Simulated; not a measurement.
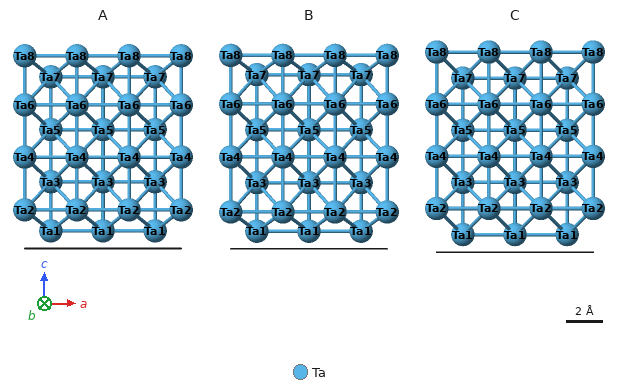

3 geometries from one relaxation of a slab of composition Ta (cut from the Fm-3m phase), in shuffled order. A ball-and-stick model of the 3 × 1 repeat of the cell, outlined in the plane, without the vacuum, seen along the b axis.

Case: (1 1 0) slab, atoms relaxed. The slab is the (1 1 0) face of Ta.

Method: DFT PBEsol, scalar-relativistic, plane waves, PAW. Settings: plane-wave cutoff 420 eV; k-point mesh 12 × 8 × 1; occupations gaussian; smearing width 0.1 eV; no spin polarisation; dipole correction; atoms relaxed in a fixed cell; force threshold 0.02 eV/Å; at most 60 steps.

Question: Order the frames from highest to lowest energy.

Answer: C, B, A. They are steps 0, 1, 3, at +0.420 eV per cell of the calculation, +0.100 eV per cell of the calculation relative to the last. The energy falls by 0.420 eV per cell of the calculation in 3 geometry steps. The largest force component goes from 1.5 to 0.009 eV/Å. The largest moves relative to the structure's centre, 0.21 Å, are those of Ta1 and Ta8. Ta1 goes along the normal (+c). The cell doesn't change. Near-neighbour distances that change, for instance: Ta1–Ta3 2.953 → 2.780 Å, Ta1–Ta2 2.953 → 2.820 Å, Ta2–Ta3 2.953 → 3.011 Å, Ta3–Ta4 2.953 → 2.914 Å. The run took 4.6 min on 1 thread of Arm Neoverse V2 (shared host), peak memory 0.76 GiB.
